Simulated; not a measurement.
Start from this file.

```cif
data_structure
_symmetry_space_group_name_H-M 'P 1'
_symmetry_Int_Tables_number 1
_cell_length_a 6.1264
_cell_length_b 6.1264
_cell_length_c 6.1264
_cell_angle_alpha 90.000
_cell_angle_beta 90.000
_cell_angle_gamma 90.000
_cell_volume 229.94
loop_
_atom_site_label
_atom_site_type_symbol
_atom_site_fract_x
_atom_site_fract_y
_atom_site_fract_z
_atom_site_occupancy
In1 In 0.00000 0.00000 0.00000 1
As1 As 0.25000 0.25000 0.25000 1
In2 In 0.00000 0.50000 0.50000 1
As2 As 0.25000 0.75000 0.75000 1
In3 In 0.50000 0.00000 0.50000 1
As3 As 0.75000 0.25000 0.75000 1
In4 In 0.50000 0.50000 0.00000 1
As4 As 0.75000 0.75000 0.25000 1
```

Question: Characterise the structure given above.

Answer: The solid is InAs. Symmetry: F-43m (No. 216), face-centred cubic lattice. In terms of structure types, this is zinc blende (sphalerite type). Cell content 4 In, 4 As; Z = 4. Each In atom has four As in a tetrahedral arrangement at 2.65 Å around it. Each As atom has four In in a tetrahedral arrangement at 2.65 Å around it. The bonds build a three-dimensional framework.

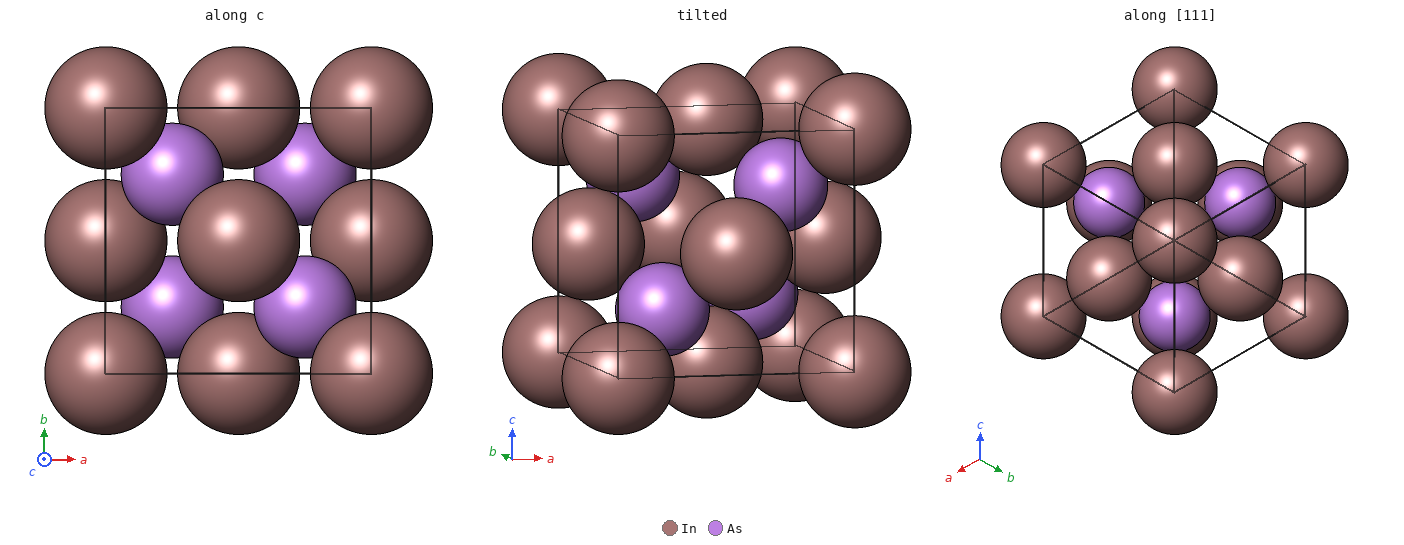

Shown here is a space-filling view of the crystal, taken along the c axis, slightly off an axis and along [111]. The conventional unit cell is drawn as a box. Colours: indium brown, arsenic purple.

Its origin is a structure as deposited in the Crystallography Open Database. Earlier steps of the study may have refined or changed the cell and positions. A calculation with the program used it as input.

Time and hardware: the PBEsol phonon run behind this took 1.8 min of wall time on one thread of AMD EPYC (Zen 3), with a peak memory of 0.83 GiB. Launch command: `dft run input.yaml --threads 1 --pin off --max-ram 3072MiB --backend cpu --events-out ev --progress --plain --runs-dir out`. The host was shared, so the time is rough. The program was a development build.
